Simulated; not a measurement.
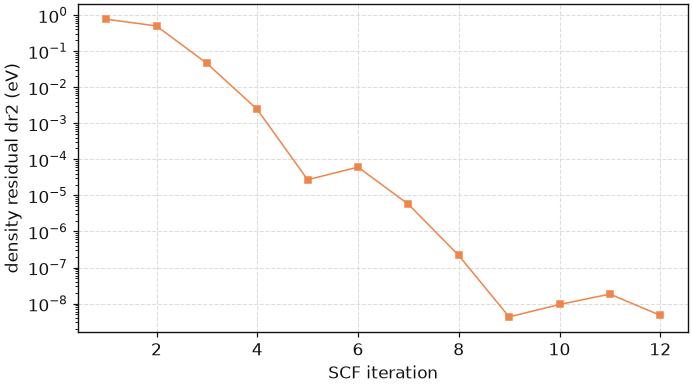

Figure. SCF iterations of a calculation: density residual dr2. The run: CuI (Imm2, 2 atoms in the cell; xy shear strain of +1.5 %), by DFT, PBE, all-electron PAW with datasets made for the crystal, scalar-relativistic; cutoff 220 eV, 9×9×9 k-mesh, Fermi–Dirac smearing of 0.03 eV.

Converged, in 12 iterations. The residual falls unevenly and jumps up by a factor of two or more twice on the way down. The residual starts near 0.8 and ends near 5 × 10⁻⁹ eV.

Timing: the run behind this (2 atoms in its input) took 29 s on one thread of Arm Neoverse V1, with a peak memory of 0.65 GiB. The host was shared, so the time is rough. The program was a development build.
